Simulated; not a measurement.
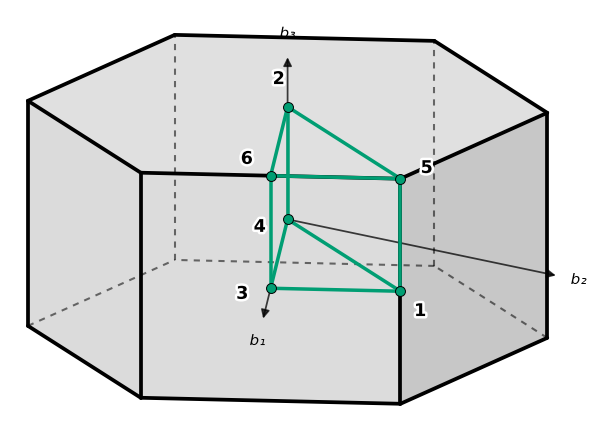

Crystal: Li₂MnO₂, coordinates from a relaxation at fixed volume with the program, DFT PBE, scalar-relativistic, plane waves, PAW. The first Brillouin zone of a primitive hexagonal lattice (hP; extended symbol hP2) is drawn with its special points numbered. All values are computed from the atomic coordinates in the standard setting (tolerance 0.002 Å).

a = 3.172 Å, b = 3.172 Å, c = 5.241 Å, α = 90.00°, β = 90.00°, γ = 120.00°.

Labels and path follow the convention of Hinuma et al. (2017), as computed by seekpath; the arrows show the directions of the reciprocal primitive vectors b₁, b₂, b₃, in which coordinates are given.

Which special point is each number?

```json
{"no.": "1", "label": "K", "coordinates": "(1/3, 1/3, 0)"}
{"no.": "2", "label": "A", "coordinates": "(0, 0, 1/2)"}
{"no.": "3", "label": "M", "coordinates": "(1/2, 0, 0)"}
{"no.": "4", "label": "Γ", "coordinates": "(0, 0, 0)"}
{"no.": "5", "label": "H", "coordinates": "(1/3, 1/3, 1/2)"}
{"no.": "6", "label": "L", "coordinates": "(1/2, 0, 1/2)"}
```

The PBE fixed-volume relaxation behind this (5 atoms in its input) took 2.3 min of wall time on one thread of Intel Xeon at 2.5 GHz (Skylake/Cascade Lake), with a peak memory of 0.5 GiB. The host was shared with other jobs. The program was a development build.
